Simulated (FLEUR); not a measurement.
**Energy of BaTiO₃ along an even scaling of the cell**

System: BaTiO₃ (P4mm, 5 atoms in the cell).
Method: Kohn-Sham DFT of a periodic cell, WC, all-electron, no spin polarisation (FLEUR MaX-R8.1 (later development tree)).

The 5 runs differ only in the geometry, by an even scaling of the cell at fixed fractional positions. The structure derives from an entry of the Crystallography Open Database.

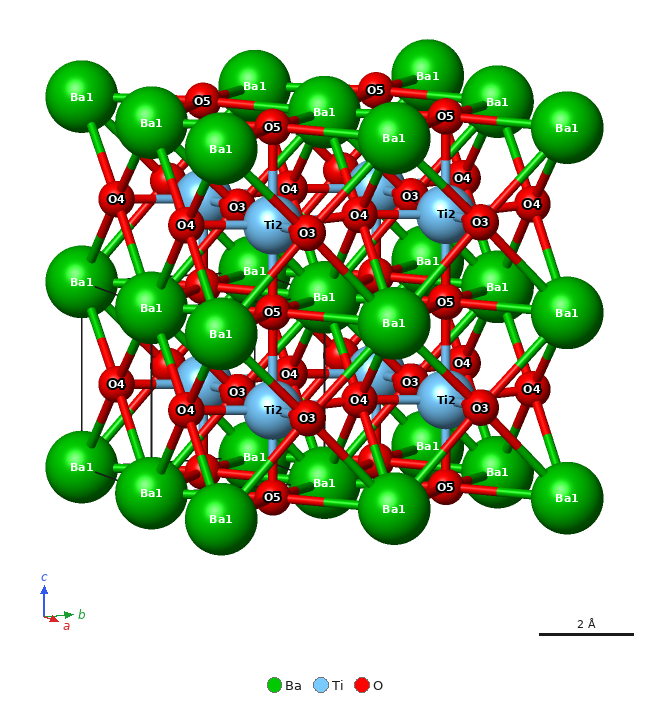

Figure 1. The structure of run 3 (ball-and-stick view of the cell of the calculation, repeated 2 × 2 × 2, seen slightly off an axis; atoms are numbered from 1 in the order of the input).

### Input of run 3
```
<?xml version="1.0" encoding="UTF-8" standalone="no"?>
<fleurInput fleurInputVersion="0.39">
   <comment>
      BaTiO3                                                                                              
   </comment>
   <calculationSetup>
      <cutoffs Kmax="5.04" Gmax="15.6" GmaxXC="15.6" numbands="0"/>
      <scfLoop itmax="60" minDistance="0.00001" maxIterBroyd="15" imix="Anderson" alpha="0.05" precondParam="0.0" spinf="2.0" sdNocoIR="T"/>
      <coreElectrons ctail="T" frcor="F" kcrel="0" coretail_lmax="0"/>
      <xcFunctional name="wc" relativisticCorrections="F"/>
      <magnetism jspins="1"/>
      <soc l_soc="F" theta="0.0" phi="0.0" spav="F"/>
      <expertModes spex="0" secvar="F"/>
      <geometryOptimization l_f="F" forcealpha="1.0" forcemix="BFGS" epsdisp="0.00001" epsforce="0.00001"/>
      <ldaU l_linMix="F" mixParam="0.05" spinf="1.0"/>
   </calculationSetup>
   <cell>
      <bzIntegration valenceElectrons="50.0" mode="hist" fermiSmearingEnergy="0.00183747">
         <kPointListSelection listName="default-1"/>
         <!-- k-points included here -->
         <xi:include xmlns:xi="http://www.w3.org/2001/XInclude" href="kpts.xml"> </xi:include>
      </bzIntegration>
      <!-- symmetry operations included here -->
      <xi:include xmlns:xi="http://www.w3.org/2001/XInclude" href="sym.xml"> </xi:include>
      <bulkLattice scale="1.0000000000">
         <bravaisMatrix>
            <row-1>    7.5585265531750796     0.0000000000000000     0.0000000000000000</row-1>
            <row-2>    0.0000000000000000     7.5585265531750796     0.0000000000000000</row-2>
            <row-3>    0.0000000000000000     0.0000000000000000     7.5929195686427988</row-3>
         </bravaisMatrix>
      </bulkLattice>
   </cell>
   <atomSpecies>
      <species name="Barium (Ba)" element="Ba" atomicNumber="56">
         <mtSphere radius="2.66" gridPoints="879" logIncrement="0.015"/>
         <atomicCutoffs lmax="11" lnonsphr="8"/>
         <electronConfig flipSpins="F">
            <coreConfig>(1s1/2) (2s1/2) (2p1/2) (2p3/2) (3s1/2) (3p1/2) (3p3/2) (4s1/2) (3d3/2) (3d5/2) (4p1/2) (4p3/2)</coreConfig>
            <valenceConfig>(5s1/2) (4d3/2) (4d5/2) (5p1/2) (5p3/2) (6s1/2)</valenceConfig>
         </electronConfig>
         <energyParameters s="6" p="5" d="4" f="4"/>
         <lo type="SCLO" l="0" n="5" eDeriv="0"/>
         <lo type="HELO" l="1" n="6" eDeriv="0"/>
         <lo type="HELO" l="1" n="6" eDeriv="1"/>
         <lo type="HELO" l="2" n="5" eDeriv="0"/>
         <lo type="HELO" l="2" n="5" eDeriv="1"/>
         <lo type="SCLO" l="3" n="4" eDeriv="2"/>
      </species>
      <species name="Titanium (Ti)" element="Ti" atomicNumber="22">
         <mtSphere radius="1.82" gridPoints="621" logIncrement="0.019"/>
         <atomicCutoffs lmax="8" lnonsphr="6"/>
         <electronConfig flipSpins="F">
            <coreConfig>(1s1/2) (2s1/2) (2p1/2) (2p3/2)</coreConfig>
            <valenceConfig>(3s1/2) (3p1/2) (3p3/2) (4s1/2) (3d3/2) (3d5/2)</valenceConfig>
            <stateOccupation state="(3d3/2)" spinUp="0.400000" spinDown="0.400000"/>
            <stateOccupation state="(3d5/2)" spinUp="0.600000" spinDown="0.600000"/>
         </electronConfig>
         <energyParameters s="4" p="4" d="3" f="4"/>
         <lo type="SCLO" l="0" n="3" eDeriv="0"/>
         <lo type="SCLO" l="1" n="3" eDeriv="0"/>
         <lo type="SCLO" l="1" n="3" eDeriv="1"/>
         <lo type="SCLO" l="2" n="3" eDeriv="2"/>
         <lo type="SCLO" l="3" n="4" eDeriv="2"/>
      </species>
      <species name="Oxygen (O)" element="O" atomicNumber="8">
         <mtSphere radius="1.39" gridPoints="477" logIncrement="0.022"/>
         <atomicCutoffs lmax="8" lnonsphr="6"/>
         <electronConfig flipSpins="F">
            <coreConfig>(1s1/2)</coreConfig>
            <valenceConfig>(2s1/2) (2p1/2) (2p3/2)</valenceConfig>
            <stateOccupation state="(2p1/2)" spinUp="0.666667" spinDown="0.666667"/>
            <stateOccupation state="(2p3/2)" spinUp="1.333333" spinDown="1.333333"/>
         </electronConfig>
         <energyParameters s="2" p="2" d="3" f="4"/>
         <lo type="SCLO" l="0" n="2" eDeriv="2"/>
         <lo type="SCLO" l="1" n="2" eDeriv="2"/>
         <lo type="SCLO" l="2" n="3" eDeriv="2"/>
      </species>
   </atomSpecies>
   <atomGroups>
      <atomGroup species="Barium (Ba)">
         <relPos label="                   1">.0000000000 .0000000000 .0000000000</relPos>
         <force calculate="T" relaxXYZ="TTT"/>
      </atomGroup>
      <atomGroup species="Titanium (Ti)">
         <relPos label="                   2">1.000/2.000 1.000/2.000 .4900000000</relPos>
         <force calculate="T" relaxXYZ="TTT"/>
      </atomGroup>
      <atomGroup species="Oxygen (O)">
         <relPos label="                   3">.0000000000 1.000/2.000 -.4830000000</relPos>
         <relPos label="                   4">1.000/2.000 .0000000000 -.4830000000</relPos>
         <force calculate="T" relaxXYZ="TTT"/>
      </atomGroup>
      <atomGroup species="Oxygen (O)">
         <relPos label="                   5">1.000/2.000 1.000/2.000 .0190000000</relPos>
         <force calculate="T" relaxXYZ="TTT"/>
      </atomGroup>
   </atomGroups>
   <output dos="F" band="F" slice="F">
      <checks vchk="F" cdinf="F"/>
      <bandDOS minEnergy="-.5*Htr" maxEnergy="0.5*Htr" sigma="0.015" storeEVData="T"/>
      <vacuumDOS vacdos="F" integ="F" star="F" nstars="0" locx1="0.0" locy1="0.0" locx2="0.0" locy2="0.0" nstm="0" tworkf="0.0"/>
      <unfoldingBand unfoldBand="F" supercellX="1" supercellY="1" supercellZ="1"/>
      <plotting iplot="0" polar="F">
         <plot TwoD="T" vec1="  1.0  0.0  0.0" vec2="  0.0  1.0  0.0" vec3="  0.0  0.0  1.0" zero="  0.0  0.0  0.0" file="plot"/>
      </plotting>
      <chargeDensitySlicing numkpt="0" minEigenval="0.0" maxEigenval="0.0" nnne="0" pallst="F"/>
      <specialOutput eonly="F"/>
      <moessbauerParams electricFieldGradient="T" isomerShift="T" coreHyperfine="T" valenceHyperfine="T"/>
      <magneticCircularDichroism mcd="F" energyLo="-10.0" energyUp="0.0"/>
   </output>
  <!-- We include the file relax.xml here to enable relaxations (see documentation) -->
  <xi:include xmlns:xi="http://www.w3.org/2001/XInclude" href="relax.xml"> <xi:fallback/> </xi:include>
</fleurInput>
```

Command:
```bash
inpgen -f crystal.txt -profile fastHighL; fleur_MPI
```

Lattice vectors (Å) and fractional positions of run 3:
```
   3.999800    0.000000    0.000000
   0.000000    3.999800    0.000000
   0.000000    0.000000    4.018000
Ba  0.000000  0.000000  0.000000
Ti  0.500000  0.500000  0.490000
O   0.000000  0.500000  0.517000
O   0.500000  0.000000  0.517000
O   0.500000  0.500000  0.019000
```

Run 2 has the same physical settings and fractional positions; its lattice vectors (Å) are:
```
   3.945742    0.000000    0.000000
   0.000000    3.945742    0.000000
   0.000000    0.000000    3.963696
```

### Results, with one run withheld

| run | volume per atom (Å³) | free energy per atom, from the lowest run given (meV) | gap on the mesh (eV) |
| --- | --- | --- | --- |
| 1 | 12.085 | 8.20 | 2.01 |
| 2 | 12.342 | ? | ? |
| 3 | 12.856 | 0.00 | 1.88 |
| 4 | 13.371 | 21.90 | 1.79 |
| 5 | 13.628 | 39.27 | 1.75 |

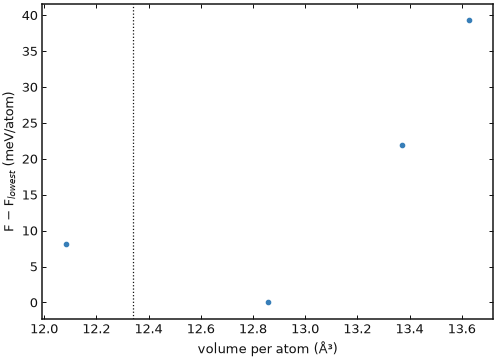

Figure 2. Free energy per atom of the runs given; the dotted line marks run 2.

Estimate the energy of run 2 from the others.

A quadratic polynomial in V^(−2/3) (the Birch–Murnaghan form), fitted to the 4 runs given, misses them by at most 0.08 meV per atom. With x = V^(−2/3) − 0.18122 Å⁻², it reads F = 2.9622 − 3379.4 x + 4.5936e+05 x² (meV per atom). At run 2 it gives −0.72 meV per atom, and the run itself gives −0.89. The fit has its minimum at 12.578 Å³ per atom, where V d²F/dV² gives 178 GPa. Cell shape and fractional positions are held, so this is the stiffness under even scaling; the relaxed bulk modulus wasn't computed. The gap on the mesh goes, without turning, from 2.01 eV in run 1 to 1.75 eV in run 5; run 2 has 1.97 eV. These are gaps of this functional on this mesh, which can miss the band edges; they aren't the measured gap.

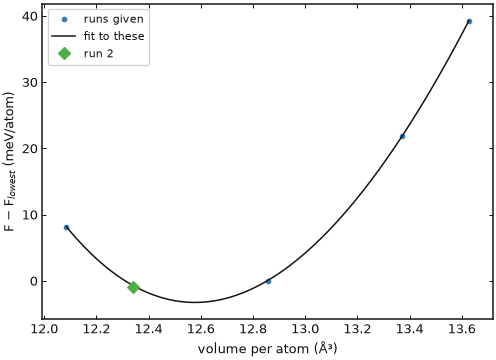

Figure 3. The fit and the withheld run.

### Output (run 2)
```
Welcome to FLEUR        (www.flapw.de)
      MaX-Release 8.1          (www.max-centre.eu)

 ========== k-point set info ==========
 Selected k-point list: default-1
 k-point list type: mesh
 7 x 7 x 7
 Number of k points: 40

 ------------Calculation Setup---------------------------
 Number of MPI-tasks      :            1
 Number of PE/node        :            1
 Number of OMP-threads    :            1
 Most efficient MPI parallelization for:
           1           2           4           5           8          10          20          40
 Additional eigenvalue parallelization possible
 Number of basis functions:         1127
 Approximate size of matrices (H+S) per k-point:         0.038 GB
 --------------------------------------------------------

 Iteration:     1   Distance:      27.97269103 me/bohr^3

 Iteration:     2   Distance:      23.20952743 me/bohr^3

 Iteration:     3   Distance:       8.02470155 me/bohr^3

 Iteration:     4   Distance:       7.60038257 me/bohr^3

 Iteration:     5   Distance:       4.56881745 me/bohr^3

 Iteration:     6   Distance:       2.23177716 me/bohr^3

 Iteration:     7   Distance:       0.56482354 me/bohr^3

 Iteration:     8   Distance:       0.37112201 me/bohr^3

 Iteration:     9   Distance:       0.42424953 me/bohr^3

 Iteration:    10   Distance:       0.05732975 me/bohr^3

 Iteration:    11   Distance:       0.09062883 me/bohr^3

 Iteration:    12   Distance:       0.01168110 me/bohr^3

 Iteration:    13   Distance:       0.01133962 me/bohr^3

 Iteration:    14   Distance:       0.00861685 me/bohr^3

 Iteration:    15   Distance:       0.00137623 me/bohr^3

 Iteration:    16   Distance:       0.00110085 me/bohr^3

 Iteration:    17   Distance:       0.00049244 me/bohr^3

 Iteration:    18   Distance:       0.00024084 me/bohr^3

 Iteration:    19   Distance:       0.00009053 me/bohr^3

 Iteration:    20   Distance:       0.00003171 me/bohr^3

 Iteration:    21   Distance:       0.00004080 me/bohr^3

 Iteration:    22   Distance:       0.00000693 me/bohr^3

 ********************************************************************
 Run finished successfully
 Stop message:
   all done
 ********************************************************************
```

Run times: 5 timed runs behind this (WC equation of state; inputs of 5 atoms) took 7 to 9.1 min of wall time each (median 8.1 min), on one thread of Intel Xeon 6975P-C (Granite Rapids). The hosts were shared with other jobs, which can slow a run.
